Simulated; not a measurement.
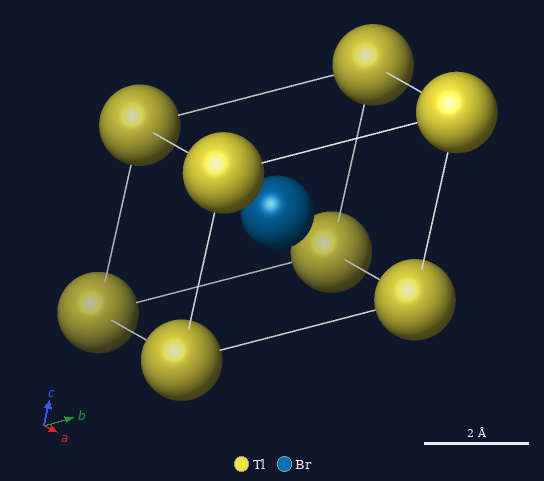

This spheres-only model is shown slightly off an axis. The outline marks the simulation cell.

The input file of the run:
```yaml
crystal:
  lattice:
    - [0.0, 3.3887568615, 3.3887568615]
    - [3.3887568615, 0.0, 3.3887568615]
    - [3.3887568615, 3.3887568615, 0.0]
  atoms:
    - { symbol: Tl, position: [0.0, 0.0, 0.0] }
    - { symbol: Br, position: [0.5, 0.5, 0.5] }
basis:
  ecutwfc: 420
kpoints:
  mp_grid: { grid: [8, 8, 8] }
  band_path:
    path:
      - [[0.0, 0.0, 0.0], [0.5, 0.0, 0.5], [0.625, 0.25, 0.625]]
      - [[0.375, 0.375, 0.75], [0.0, 0.0, 0.0], [0.5, 0.5, 0.5], [0.5, 0.25, 0.75], [0.5, 0.0, 0.5]]
    npoints: 14
hamiltonian:
  xc: pbe
  dispersion: d3bj
scf:
  occupations: { method: gaussian, width: 0.02 }
  n_extra_bands: 6
output:
  forces: true
  stress: true
  eigenvalues: true
  populations: true
  dos: { projected: true, de: 0.02, nscf_kmesh: { grid: [12, 12, 12] } }
  bader: true
  write_density: true
  write_potential: true
  elf: true
  volumetric_format: npy
```
Run as:
```sh
dft run input.yaml --threads 1 --pin off --max-ram 2560MiB --backend cpu --events-out ev --progress --plain --runs-dir out
```

Computational set-up: DFT PBE+D3(BJ), scalar-relativistic, plane waves, PAW, a kinetic-energy cutoff of 420 eV, k-points on an 8×8×8 grid, Gaussian smearing of 0.02 eV, no spin polarisation.

**How charged are the atoms, by the Bader scheme?**

Tl +0.66 e; Br -0.66 e.

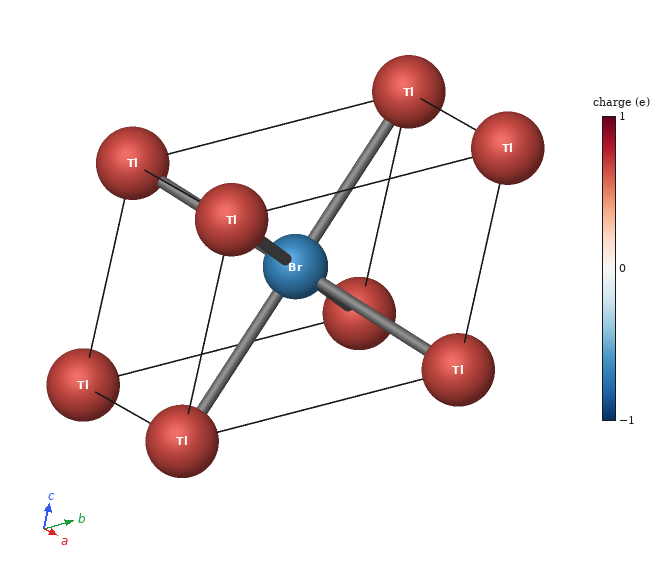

The atoms coloured by those charges.

The structure comes from a structure listed in the Materials Project. Earlier steps of the study may have refined or changed the cell and positions. It went into a calculation with the program.

Cost: the PBE+D3(BJ) single point behind this (2 atoms in its input) took 38 s of wall time on one thread of Intel Xeon Platinum 8488C (Sapphire Rapids). The host was shared, and the program was a development build.
